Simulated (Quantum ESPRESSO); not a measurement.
System: SiTe₂ (space group P-3m1).

Calculation (Quantum ESPRESSO 7.5): plane-wave DFT, no spin polarisation; energies at scaled volumes of the given cell, shape and fractions fixed, counted from the fit's minimum, third-order Birch-Murnaghan fit. All runs: no spin polarisation.

- occupations: Fermi–Dirac
- smearing width: 0.05 eV

Settings that differ: LDA: density cutoff 4900 eV, wave cutoff 612 eV, k mesh 8×8×4, potentials GBRV-1.5-LDA; PBEsol: density cutoff 4900 eV, wave cutoff 612 eV, k mesh 8×8×4, potentials GBRV-1.5-PBEsol; r2SCAN: density cutoff 3810 eV, wave cutoff 952 eV, k mesh 4×4×2, potentials SG15-PBE-1.2.

What does the calculation give for the pressure against volume, with one curve for each functional? The cases: LDA; PBEsol; r2SCAN.

The fitted equilibrium volumes, smallest first, are LDA 28.277, PBEsol 28.765, r2SCAN 29.774 Å³/atom. The fitted bulk moduli, smallest first, are r2SCAN 55.0, PBEsol 58.5, LDA 60.9 GPa. For LDA, the pressure falls from 1.20 GPa at volume 27.75 Å³/atom to −4.89 GPa at 31.29 Å³/atom, and changes sign near 28.27 Å³/atom. For PBEsol, the pressure falls from 2.29 GPa at volume 27.75 Å³/atom to −4.05 GPa at 31.29 Å³/atom, and changes sign near 28.77 Å³/atom.

LDA:
```json
{"volume (Å³/atom)": "27.75", "pressure (GPa)": "1.20"}
{"volume (Å³/atom)": "28.34", "pressure (GPa)": "-0.14"}
{"volume (Å³/atom)": "28.93", "pressure (GPa)": "-1.32"}
{"volume (Å³/atom)": "29.52", "pressure (GPa)": "-2.38"}
{"volume (Å³/atom)": "30.11", "pressure (GPa)": "-3.32"}
{"volume (Å³/atom)": "30.70", "pressure (GPa)": "-4.15"}
{"volume (Å³/atom)": "31.29", "pressure (GPa)": "-4.89"}
```

PBEsol:
```json
{"volume (Å³/atom)": "27.75", "pressure (GPa)": "2.29"}
{"volume (Å³/atom)": "28.34", "pressure (GPa)": "0.91"}
{"volume (Å³/atom)": "28.93", "pressure (GPa)": "-0.32"}
{"volume (Å³/atom)": "29.52", "pressure (GPa)": "-1.42"}
{"volume (Å³/atom)": "30.11", "pressure (GPa)": "-2.40"}
{"volume (Å³/atom)": "30.70", "pressure (GPa)": "-3.27"}
{"volume (Å³/atom)": "31.29", "pressure (GPa)": "-4.05"}
```

r2SCAN:
```json
{"volume (Å³/atom)": "27.75", "pressure (GPa)": "4.53"}
{"volume (Å³/atom)": "28.34", "pressure (GPa)": "3.03"}
{"volume (Å³/atom)": "28.93", "pressure (GPa)": "1.69"}
{"volume (Å³/atom)": "29.52", "pressure (GPa)": "0.48"}
{"volume (Å³/atom)": "30.11", "pressure (GPa)": "-0.60"}
{"volume (Å³/atom)": "30.70", "pressure (GPa)": "-1.57"}
{"volume (Å³/atom)": "31.29", "pressure (GPa)": "-2.44"}
```

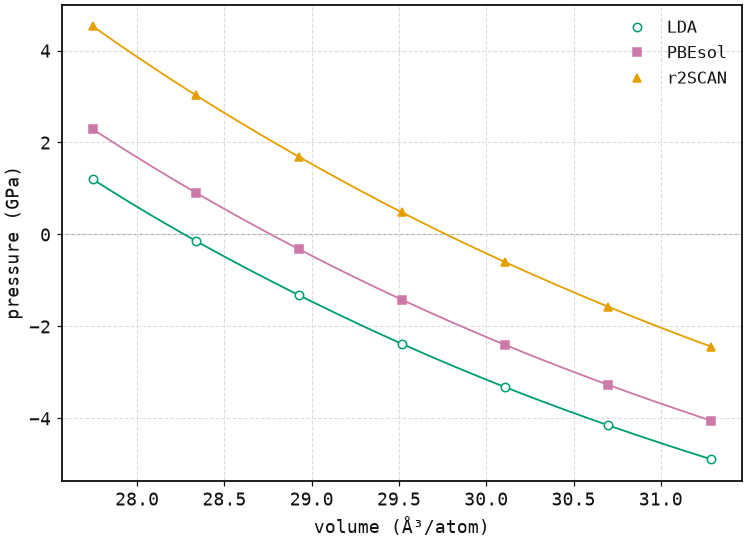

Caveats: coarse k mesh (r2SCAN); potentials made for another functional (r2SCAN); the atomic fractions, and in a volume scan the shape, are frozen while scaling, which makes layered, chain and framework solids too stiff.

Wall times with 3 atoms in the input: LDA single point (7 runs), 14 to 16 s each; PBEsol single point (7 runs), 15 to 16 s each; LDA equation of state, 1.7 min; PBEsol equation of state, 1.8 min; r2SCAN single point (7 runs), 1.7 to 1.9 min each; r2SCAN equation of state, 13 min. They ran on 2 MPI ranks of Arm Neoverse V2. Launch command: `OMP_NUM_THREADS=1 mpirun -n 2 pw.x -nk 2 -in pw.in > pw.out`. The times give a sense of scale, and aren't a controlled comparison. The hosts were shared, so the times are rough.
